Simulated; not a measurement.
Run report: Li₇Nb₈O₂₄, single-point calculation (part 1 of 2)

Li₇Nb₈O₂₄ (defect cell, 39 atoms in the cell), computed with DFT PBE, scalar-relativistic, plane waves, PAW, spin-polarised.

The structure derives from an entry of the Crystallography Open Database.

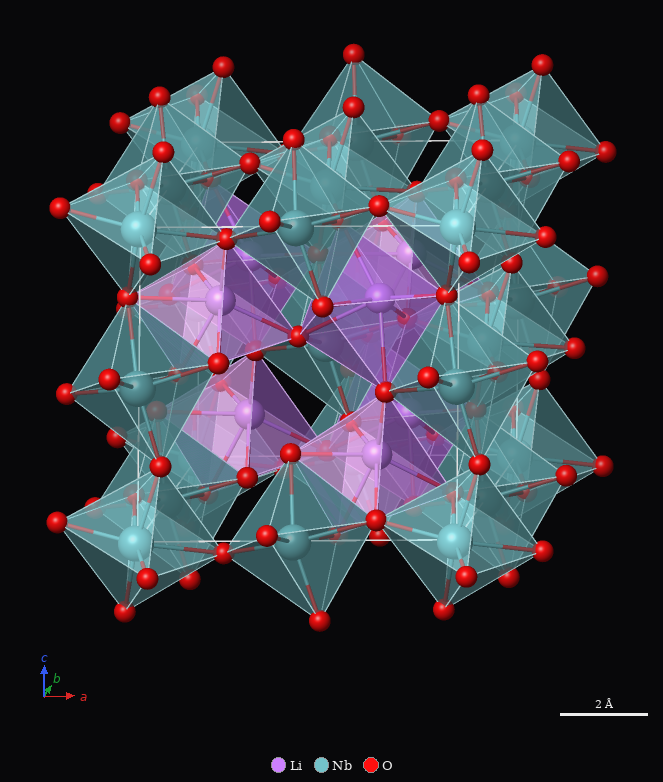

*The structure as given in the input (polyhedral view of the cell of the calculation, seen slightly off an axis; polyhedra are completed across the faces of the cell). An atom can appear more than once, as a periodic image.*

The input
```yaml
crystal:
  lattice:
    - [-5.1378, -2.96631, 4.499567]
    - [5.1378, -2.96631, 4.499567]
    - [0.0, 5.93262, 4.499567]
  atoms:
    - { symbol: Li, position: [0.7137083618, 0.7140025066, 0.2104901181] }
    - { symbol: Li, position: [0.7134104563, 0.2107865672, 0.7132521979] }
    - { symbol: Li, position: [0.2104969243, 0.7140809145, 0.7133777865] }
    - { symbol: Li, position: [0.7079719196, 0.2127464101, 0.2153050867] }
    - { symbol: Li, position: [0.2154630242, 0.7084390936, 0.2124334538] }
    - { symbol: Li, position: [0.2124558134, 0.2155454939, 0.7077882267] }
    - { symbol: Li, position: [0.7166301808, 0.7169572985, 0.7163217741] }
    - { symbol: Nb, position: [-0.0043380012, -0.0036742797, -0.0042341646] }
    - { symbol: Nb, position: [0.495378731, 0.495734581, -0.0078694185] }
    - { symbol: Nb, position: [0.4952132734, -0.00730147, 0.4949894961] }
    - { symbol: Nb, position: [-0.0077325455, 0.4954763772, 0.4951849632] }
    - { symbol: Nb, position: [0.488318862, -0.0028048125, -0.0043407151] }
    - { symbol: Nb, position: [-0.0041290096, 0.488681792, -0.0032860063] }
    - { symbol: Nb, position: [-0.0031448318, -0.0039297542, 0.4881477216] }
    - { symbol: Nb, position: [0.4930293278, 0.4933538579, 0.4929226928] }
    - { symbol: O, position: [0.5810767932, 0.4506314235, 0.256374634], spin: 0.2 }
    - { symbol: O, position: [0.0809032864, 0.94001249, 0.2552740699], spin: 0.06 }
    - { symbol: O, position: [0.0812458406, 0.4502187911, 0.7586687647] }
    - { symbol: O, position: [0.5823997026, 0.9521307358, 0.7578227934] }
    - { symbol: O, position: [0.7587155277, 0.0815348045, 0.4498405612] }
    - { symbol: O, position: [0.2564509051, 0.5812862181, 0.4501954168], spin: 0.2 }
    - { symbol: O, position: [0.2553779048, 0.0809590911, 0.939659074], spin: 0.06 }
    - { symbol: O, position: [0.7579220085, 0.5826421421, 0.9515192095] }
    - { symbol: O, position: [0.9399272931, 0.2557363324, 0.0808936378], spin: 0.06 }
    - { symbol: O, position: [0.4502050054, 0.7590579367, 0.0811980465] }
    - { symbol: O, position: [0.4503899074, 0.2568136857, 0.5809207123], spin: 0.2 }
    - { symbol: O, position: [0.9518452326, 0.7582255692, 0.5822595218] }
    - { symbol: O, position: [0.2555649945, 0.4646601347, 0.076264503], spin: 0.08 }
    - { symbol: O, position: [0.7574943453, 0.9482441346, 0.0773415685], spin: 0.07 }
    - { symbol: O, position: [0.7556752594, 0.4507186394, 0.5829620592] }
    - { symbol: O, position: [0.2577721777, 0.9493065459, 0.5793763665] }
    - { symbol: O, position: [0.4635880014, 0.0766219957, 0.2555338535], spin: 0.07 }
    - { symbol: O, position: [0.9486840238, 0.5796945744, 0.2577414702] }
    - { symbol: O, position: [0.9476733853, 0.077516897, 0.7574392547], spin: 0.08 }
    - { symbol: O, position: [0.450246162, 0.5832751425, 0.7555917489] }
    - { symbol: O, position: [0.0762138087, 0.2559314325, 0.4636546613], spin: 0.07 }
    - { symbol: O, position: [0.5829459945, 0.7560217563, 0.4502958865] }
    - { symbol: O, position: [0.5792964471, 0.2581742098, 0.9488262277] }
    - { symbol: O, position: [0.0770032471, 0.7578272287, 0.9475496779], spin: 0.08 }
magnetization:
  spin_polarized: true
basis:
  ecutwfc: 420
  fft_grid_basis: typed
kpoints:
  mp_grid: { grid: [3, 3, 3] }
hamiltonian:
  xc: pbe
  pseudopotentials: { kind: paw }
scf:
  occupations: { method: gaussian, width: 0.05 }
output:
  forces: true
  stress: false
  eigenvalues: true
  bader: true
  write_density: true
  volumetric_format: npy
  populations: true
```

Machine: 4 threads of AMD EPYC (Zen 5), 32 GiB of memory available, shared host.

Launched with:
```bash
dft run input.yaml --threads 4 --pin off --max-ram 10240MiB --backend cpu --events-out ev --progress --plain --runs-dir out
```

The program's output
```
Engine: dft, x86_64-unknown-linux-gnu
Pseudopotentials: kind: paw
Pseudopotential: Li, paw, valence charge 3, recommended cutoff 420 eV (normal), Li.paw
Pseudopotential: Nb, paw, valence charge 13, recommended cutoff 420 eV (normal), Nb.paw
Pseudopotential: O, paw, valence charge 6, recommended cutoff 420 eV (normal), O.paw
Functional definition: PBE
  parameter kappa = 0.804
  parameter beta = 0.06672455060314922
  exchange = pbe_x(kappa = kappa, mu = beta*pi^2/3)
  correlation = pbe_c(beta = beta)
Crystal: 39 atoms, lattice volume = 411.449 Å³
Basis set: ecut = 420 eV, 8037 PW (Γ), exchange–correlation on 100×100×100 points (8 copies of the dense FFT grid, shifted against one another)
Bands: 175, of which v1, the nominal top of the filled ones, is band 135 counted from 1 (134 counted from 0)
Symmetry: 1 space group operations
Space group: P1 (ITA 1), of the structure as read, at distance tolerance 7.4e-5 Å
Magnetic group: BNS 1.1 (UNI 1), of the structure as read, at distance tolerance 7.4e-5 Å
k-points: 14 of 27 (time reversal used)
Non-local potential: Li, projectors of the file, l = 0: 3, l = 1: 2, l = 2: 1
Non-local potential: Nb, projectors of the file, l = 0: 3, l = 1: 2, l = 2: 2, l = 3: 1
Non-local potential: O, projectors of the file, l = 0: 2, l = 1: 2, l = 2: 1
PAW form: soft (Blöchl's): semilocal exchange-correlation on the pseudo side does not see the compensation charge
PAW one-centre angular grid: Li, 110 points (default); XC on 64 Gauss nodes
PAW one-centre angular grid: Nb, 590 points (default); XC on 64 Gauss nodes
PAW one-centre angular grid: O, 110 points (default); XC on 64 Gauss nodes
Initial density: superposition of atomic densities (chi_scale 0.1, normalization cell, long waves kept (reshape's long-wave potential 0.06 eV rms))
Starting moments: Σ|m| = 1.23 μB on 12 of 39 sites
Initial wavefunctions: pseudopotential atomic-orbital guess
Functional: x = pbe(κ = 0.804, μ = 0.2195149727645171), c = pbe(β = 0.06672455060314922)
SCF iter   1: F=—  HF=-51485.560564 eV  |F-HF|=—  |Δ(HF+E_count)|=         —  Δρ=4.22e-2 (↑4.13e-2 ↓4.22e-2)  dr2=3.30e1  dr2_m=1.40e-1  M=0.998 μB ∫|m|=1.154 μB  β_m=0.30  ethr=3.10e-3  ⟨swp⟩=6.0  Hψ=18224  notcnv=0  defer=74
Mixer restart at iter 1: flushing history
preconditioner: auto → Kerker (q_TF=auto, 2.542 Å⁻¹)  [metal: Δε(μ)=0.019 eV  Ē_g=12.253 eV  σ=0.050 eV  W_gap=0.21  n_scr=110 (ndim 8)  ℏωp=25.3 eV  f_vac=0.004  D(μ)=12.37/eV (n_scr^D=80)]
spin=Collinear: Kerker preconditioning applied to the charge; magnetization (m = ρ↑ − ρ↓) channel mixes plain (no charge-response kernel on spin).
SCF iter   2: F=—  HF=-51491.173241 eV  |F-HF|=—  |Δ(HF+E_count)|=    5.61e0  Δρ=2.57e-2 (↑2.48e-2 ↓2.57e-2)  dr2=1.20e1  dr2_m=6.61e-2  M=1.000 μB ∫|m|=1.150 μB  β_m=0.47  ethr=3.10e-3  ⟨swp⟩=2.4  Hψ=7642  notcnv=0  defer=898
SCF iter   3: F=—  HF=-51504.819238 eV  |F-HF|=—  |Δ(HF+E_count)|=    1.36e1  Δρ=1.39e-2 (↑1.33e-2 ↓1.39e-2)  dr2=3.07e0  dr2_m=1.52e-2  M=1.000 μB ∫|m|=1.164 μB  β_m=0.73  ethr=3.10e-3  ⟨swp⟩=2.0  Hψ=7138  notcnv=0  defer=898
SCF iter   4: F=—  HF=-51507.264654 eV  |F-HF|=—  |Δ(HF+E_count)|=    2.45e0  Δρ=4.73e-3 (↑4.73e-3 ↓4.59e-3)  dr2=3.25e-1  dr2_m=9.40e-3  M=0.973 μB ∫|m|=1.162 μB  β_m=0.87  ethr=1.14e-3  ⟨swp⟩=2.2  Hψ=8505  notcnv=0  defer=892
SCF iter   5: F=—  HF=-51507.545672 eV  |F-HF|=—  |Δ(HF+E_count)|=   2.81e-1  Δρ=2.26e-3 (↑1.93e-3 ↓2.26e-3)  dr2=1.06e-1  dr2_m=2.67e-3  M=0.999 μB ∫|m|=1.207 μB  β_m=0.86  ethr=1.21e-4  ⟨swp⟩=2.0  Hψ=7728  notcnv=0  defer=892
SCF iter   6: F=—  HF=-51507.535416 eV  |F-HF|=—  |Δ(HF+E_count)|=   1.03e-2  Δρ=1.47e-3 (↑1.21e-3 ↓1.47e-3)  dr2=4.59e-2  dr2_m=5.89e-4  M=0.998 μB ∫|m|=1.211 μB  β_m=0.93  ethr=3.94e-5  ⟨swp⟩=2.0  Hψ=6999  notcnv=0  defer=892
SCF iter   7: F=—  HF=-51507.539143 eV  |F-HF|=—  |Δ(HF+E_count)|=   3.73e-3  Δρ=1.17e-3 (↑9.41e-4 ↓1.17e-3)  dr2=2.36e-2  dr2_m=2.82e-4  M=0.999 μB ∫|m|=1.211 μB  β_m=0.86  ethr=1.71e-5  ⟨swp⟩=2.0  Hψ=6942  notcnv=0  defer=892
SCF iter   8: F=—  HF=-51507.536122 eV  |F-HF|=—  |Δ(HF+E_count)|=   3.02e-3  Δρ=5.19e-4 (↑3.58e-4 ↓5.19e-4)  dr2=4.20e-3  dr2_m=1.23e-4  M=0.998 μB ∫|m|=1.209 μB  β_m=0.89  ethr=8.77e-6  ⟨swp⟩=2.0  Hψ=6909  notcnv=0  defer=892
SCF iter   9: F=—  HF=-51507.537158 eV  |F-HF|=—  |Δ(HF+E_count)|=   1.04e-3  Δρ=2.20e-4 (↑1.80e-4 ↓2.20e-4)  dr2=9.00e-4  dr2_m=3.51e-5  M=0.997 μB ∫|m|=1.206 μB  β_m=0.94  ethr=1.56e-6  ⟨swp⟩=2.0  Hψ=7180  notcnv=0  defer=892
SCF iter  10: F=—  HF=-51507.537290 eV  |F-HF|=—  |Δ(HF+E_count)|=   1.32e-4  Δρ=8.08e-5 (↑8.08e-5 ↓7.75e-5)  dr2=1.83e-4  dr2_m=2.09e-6  M=0.997 μB ∫|m|=1.206 μB  β_m=0.97  ethr=3.34e-7  ⟨swp⟩=2.0  Hψ=6896  notcnv=0  defer=892
SCF iter  11: F=—  HF=-51507.537329 eV  |F-HF|=—  |Δ(HF+E_count)|=   3.93e-5  Δρ=6.16e-5 (↑4.82e-5 ↓6.16e-5)  dr2=7.97e-5  dr2_m=1.17e-6  M=0.997 μB ∫|m|=1.206 μB  β_m=0.98  ethr=6.79e-8  ⟨swp⟩=2.0  Hψ=6816  notcnv=0  defer=892
SCF iter  12: F=—  HF=-51507.537433 eV  |F-HF|=—  |Δ(HF+E_count)|=   1.04e-4  Δρ=5.42e-5 (↑4.32e-5 ↓5.42e-5)  dr2=3.75e-5  dr2_m=7.30e-7  M=0.997 μB ∫|m|=1.206 μB  β_m=0.86  ethr=2.96e-8  ⟨swp⟩=2.0  Hψ=7120  notcnv=0  defer=892
SCF iter  13: F=—  HF=-51507.537430 eV  |F-HF|=—  |Δ(HF+E_count)|=   2.87e-6  Δρ=2.00e-5 (↑1.13e-5 ↓2.00e-5)  dr2=5.34e-6  dr2_m=3.24e-7  M=0.997 μB ∫|m|=1.206 μB  β_m=0.92  ethr=1.39e-8  ⟨swp⟩=2.0  Hψ=6943  notcnv=0  defer=892
SCF iter  14: F=—  HF=-51507.537430 eV  |F-HF|=—  |Δ(HF+E_count)|=   6.48e-8  Δρ=9.33e-6 (↑7.76e-6 ↓9.33e-6)  dr2=1.15e-6  dr2_m=2.02e-8  M=0.997 μB ∫|m|=1.206 μB  β_m=0.88  ethr=1.98e-9  ⟨swp⟩=2.0  Hψ=6997  notcnv=0  defer=892
SCF iter  15: F=—  HF=-51507.537430 eV  |F-HF|=—  |Δ(HF+E_count)|=   1.56e-7  Δρ=7.31e-6 (↑5.43e-6 ↓7.31e-6)  dr2=6.91e-7  dr2_m=1.49e-8  M=0.997 μB ∫|m|=1.206 μB  β_m=0.77  ethr=4.27e-10  ⟨swp⟩=2.0  Hψ=7523  notcnv=0  defer=892
SCF iter  16: F=—  HF=-51507.537430 eV  |F-HF|=—  |Δ(HF+E_count)|=   6.02e-8  Δρ=3.01e-6 (↑2.29e-6 ↓3.01e-6)  dr2=1.58e-7  dr2_m=5.73e-9  M=0.997 μB ∫|m|=1.206 μB  β_m=0.83  ethr=2.57e-10  ⟨swp⟩=2.0  Hψ=7160  notcnv=0  defer=892
SCF iter  17: F=—  HF=-51507.537430 eV  |F-HF|=—  |Δ(HF+E_count)|=   9.61e-9  Δρ=2.21e-6 (↑1.53e-6 ↓2.21e-6)  dr2=6.90e-8  dr2_m=1.91e-9  M=0.997 μB ∫|m|=1.206 μB  β_m=0.81  ethr=5.87e-11  ⟨swp⟩=2.0  Hψ=6707  notcnv=0  defer=892
SCF iter  18: F=—  HF=-51507.537430 eV  |F-HF|=—  |Δ(HF+E_count)|=  2.76e-10  Δρ=1.71e-6 (↑1.11e-6 ↓1.71e-6)  dr2=3.47e-8  dr2_m=1.08e-9  M=0.997 μB ∫|m|=1.206 μB  β_m=0.75  ethr=2.57e-11  ⟨swp⟩=9.7  Hψ=21337  notcnv=0
SCF iter  19: F=—  HF=-51507.537430 eV  |F-HF|=—  |Δ(HF+E_count)|=  9.17e-10  Δρ=1.47e-6 (↑5.73e-7 ↓1.47e-6)  dr2=1.70e-8  dr2_m=1.32e-9  M=0.997 μB ∫|m|=1.206 μB  β_m=0.82  ethr=1.29e-11  ⟨swp⟩=2.1  Hψ=8570  notcnv=0
SCF iter  20: F=—  HF=-51507.537430 eV  |F-HF|=—  |Δ(HF+E_count)|=  3.27e-10  Δρ=6.57e-7 (↑3.02e-7 ↓6.57e-7)  dr2=4.14e-9  dr2_m=2.97e-10  M=0.997 μB ∫|m|=1.206 μB  β_m=0.88  ethr=6.31e-12  ⟨swp⟩=2.0  Hψ=7693  notcnv=0
SCF iter  21: F=-51507.537430 eV  HF=-51507.537430 eV  |F-HF|=4.37e-10  |Δ(HF+E_count)|=  1.67e-10  Δρ=2.53e-7 (↑2.01e-7 ↓2.53e-7)  dr2=1.12e-9  dr2_m=2.63e-11  M=0.997 μB ∫|m|=1.206 μB  ethr=1.54e-12  ⟨swp⟩=2.0  Hψ=8776  notcnv=0
SCF 1 converged in 21 iterations: F = -51507.537430 eV  dr2 = 1.12e-9
  greatest PAW one-centre occupation: 1.000 electrons in one spin orbital (limit 2), on the Li atom at site 4 (counted from 0), in its partial waves of l = 0
```

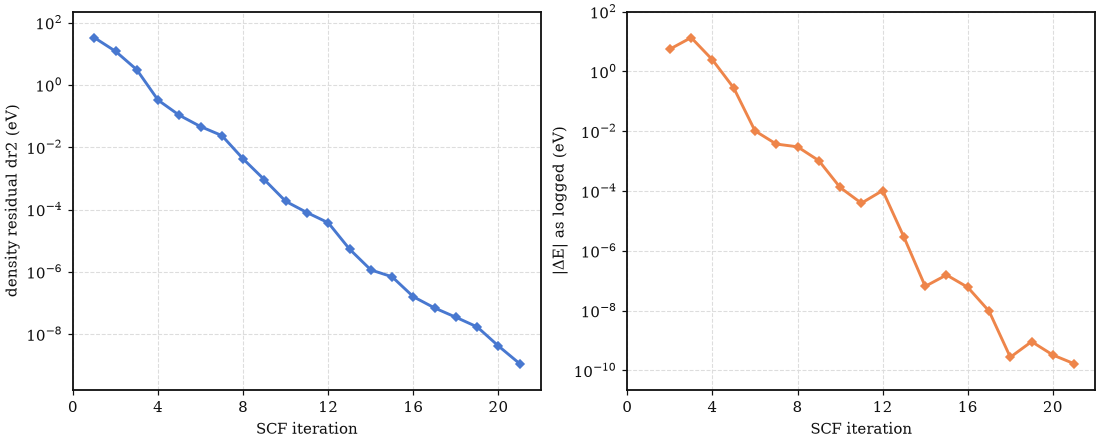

*Convergence of the self-consistent field: density residual dr2 and size of the energy change against the SCF iteration.*

The residual falls at every step.

```
SCF converged after 21 iterations
Magnetization: 0.9973 μB (134.9987 up, 134.0013 down)
Absolute magnetization: 1.2066 μB (∫|ρ↑−ρ↓|, with the PAW one-centre terms)
Spin contamination: 0.0021 ħ² per cell (⟨S²⟩ above its minimum at these occupations)
Per-site moments (μB) at R_I (Å): [(8.913499157386557e-5, 0.8239186131450065), (8.826853450548106e-5, 0.8243650923719823), (8.005616437386358e-5, 0.8241872829319056), (-7.298215915996017e-6, 0.8192211127972071), (-7.607333730262683e-6, 0.8183459359090101), (-5.383613019792886e-6, 0.8192069662595701), (8.470404121764016e-5, 0.8263766792461973), (-0.010058230271708586, 0.7803757657442353), (-0.004493493713181034, 0.7775299298470209), (-0.004321001567129321, 0.7766126969474632), (-0.004389442251155354, 0.776844530031808), (-0.005383009700197252, 0.7730546755040814), (-0.005506566550510166, 0.7733798071365463), (-0.005359040989451768, 0.7731519248891815), (-0.0026351698030163085, 0.777809456039357), (0.018684060987656095, 0.7779267641085423), (0.06215712741799252, 0.7731519248891815), (0.01637689169440741, 0.7773464653543398), (0.02269659022954599, 0.7886490731845968), (0.01616349310451788, 0.7776089146790174), (0.01850685481026778, 0.777911835183809), (0.06227325832654755, 0.7730546755040814), (0.022715466731350085, 0.7889310719031898), (0.06247630925625004, 0.7733798071365463), (0.016548984061996754, 0.7775604298646004), (0.018116865253113824, 0.777809456039357), (0.022610655379570594, 0.7886681345668219), (0.07586653011416389, 0.7775658022814244), (0.07435331278472168, 0.7803757657442353), (0.018022513479675147, 0.7790619307489343), (0.026068356361878032, 0.7776455452411482), (0.07185554878730804, 0.7766126969474632), (0.02657658097017838, 0.7776253275835332), (0.07561071880310334, 0.7804532447936237), (0.018138360684837703, 0.7789340876139262), (0.0728385607893399, 0.776844530031808), (0.01806264224419158, 0.779222007134366), (0.02667249218588249, 0.7775299298470209), (0.0789396080956748, 0.781220572196423)]
Free energy (F): -51507.537430 eV
Harris-Foulkes:  -51507.537430 eV  (|F-HF|=4.37e-10)
Internal energy: -51507.514544 eV  (E = F + TS)
E sigma→0 (E₀):  -51507.525987 eV
Entropy (-TS):   -0.022886 eV (-0.587 meV/atom)
Fermi energy:    7.490064 eV
--- Per-component energies (eV) ---
  E_band       = -1975.025819
  E_kinetic    = 7536.425454
  E_local      = -16907.766003  (includes V_loc(G=0)·N_el)
  E_nonlocal   = 1835.053671
  E_hartree    = 5714.130539
  E_xc         = -3262.833024
  E_vxc        = -4075.231514  (∫ρ·V_xc dr)
  E_paw        = -28516.108709  (= ΣΔE_a)
  E_vpaw       = -1791.828531  (= ΣTr[D̂ρ^β])
  E_aug_tail   = 0.059445  (compensation charges beyond the density's cutoff)
  E_ewald      = -17906.475917
  E_smearing   = -0.022886  (= −TS)
  E_closure    = -0.000000  (closes the sum)
  Σ components = -51507.537430   (vs F -51507.537430, Δ=0.00e0)
```
